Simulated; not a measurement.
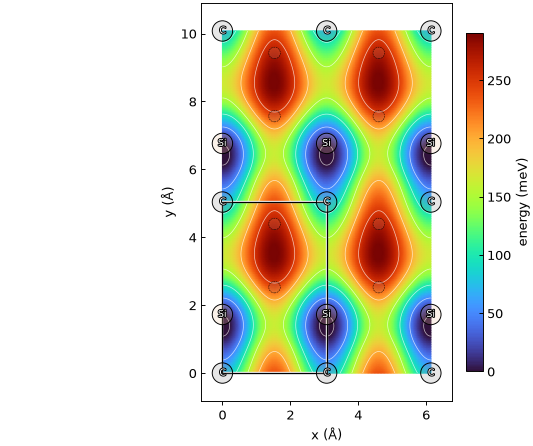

Energy landscape of Cu on a SiC(100) slab cut from the P6_3mc phase, its upper half relaxed before the scan (16 atoms of substrate and one adsorbate in a 2 × 1 cell). Cu is moved over the surface cell at a fixed height above a rigid substrate; the origin of the map has the adsorbate above C15; the height is held at 2.80 Å. Places are given modulo a cell vector. The map is drawn in real space over the plane of the surface. The scan uses a 6 × 6 grid; 24 points were computed and 12 follow by symmetry. Places are given in fractions of the 1 × 1 surface cell. Energies are in meV, from the lowest grid point. At a fixed height the lowest place need not be the adsorption site. Level of theory: DFT PBE+D3(BJ), scalar-relativistic, plane waves, PAW. Settings: cutoff 420 eV, k-mesh 5×5×1, gaussian smearing 0.05 eV, spin-polarised.

In the figure: a smooth colour map with a few white contour lines, labelled circles for the atoms of the top layer and small ones for the second layer, the outline of one cell of the 2 × 2 shown. Between grid points the surface is interpolated. 

Question: Describe this landscape.

Answer: The lowest grid point is at the top site over a surface Si atom, (0/6, 2/6) of the cell vectors. The bottom of the well lies between grid points, at about (0.00, 0.28) of the cell vectors, about 7.6 meV lower on the interpolated surface. It is the only kind of minimum in the scanned range. The highest grid point, a fourfold hollow (C–C–Si–Si), (3/6, 4/6) of the cell vectors, lies 291 meV above the lowest. On the interpolated surface the easiest way out of the lowest well to its copy in the next cell or period passes a barrier of about 170 meV, counted from the interpolated bottom of the well. At the lowest point the adsorbate has 1 Si at 2.97 Å as nearest neighbours, at the highest 1 Si at 3.67 Å and 3 C at 3.61 Å.

The input of one point:

```yaml
crystal:
  lattice:
    - [6.1399130002, 0.0, 0.0]
    - [0.0, 5.038179463, 0.0]
    - [0.0, 0.0, 20.5689664841]
  atoms:
    - { symbol: Si, position: [0.0, 0.99540062, 0.1944677193] }
    - { symbol: Si, position: [0.5, 0.99540062, 0.1944677193] }
    - { symbol: C, position: [0.0, 0.61959938, 0.1944677193] }
    - { symbol: C, position: [0.5, 0.61959938, 0.1944677193] }
    - { symbol: Si, position: [0.25, 0.49540062, 0.2375530199] }
    - { symbol: Si, position: [0.75, 0.49540062, 0.2375530199] }
    - { symbol: C, position: [0.25, 0.11959938, 0.2375530199] }
    - { symbol: C, position: [0.75, 0.11959938, 0.2375530199] }
    - { symbol: Si, position: [0.25, 0.993864122, 0.3280224332] }
    - { symbol: Si, position: [0.75, 0.993864122, 0.3280224332] }
    - { symbol: C, position: [0.25, 0.6246697045, 0.3281616961] }
    - { symbol: C, position: [0.75, 0.6246697045, 0.3281616961] }
    - { symbol: Si, position: [0.0, 0.4648708404, 0.3547612937] }
    - { symbol: Si, position: [0.5, 0.4648708404, 0.3547612937] }
    - { symbol: C, position: [0.0, 0.1223800478, 0.3631182194] }
    - { symbol: C, position: [0.5, 0.1223800478, 0.3631182194] }
    - { symbol: Cu, position: [0.0, 0.4557133811, 0.4992456229], spin: 1.0 }
basis:
  ecutwfc: 420
kpoints:
  mp_grid: { grid: [5, 5, 1] }
hamiltonian:
  xc: pbe
  pseudopotentials: { kind: paw, paw: { folder: soft_1 } }
  dispersion: d3bj
scf:
  occupations: { method: gaussian, width: 0.05 }
output:
  forces: true
  eigenvalues: true
  populations: true
magnetization:
  spin_polarized: true
efield:
  axis: 3
  dipole_correction: true
  ramp_width: 0.04
```

Each point was launched as `dft run input.yaml --threads 4 --pin off --max-ram 12288MiB --backend cpu --events-out ev --progress --plain --runs-dir out`. Time for the 24 points that were run: 29 min on 4 threads of Arm Neoverse V1, with other jobs on the host.
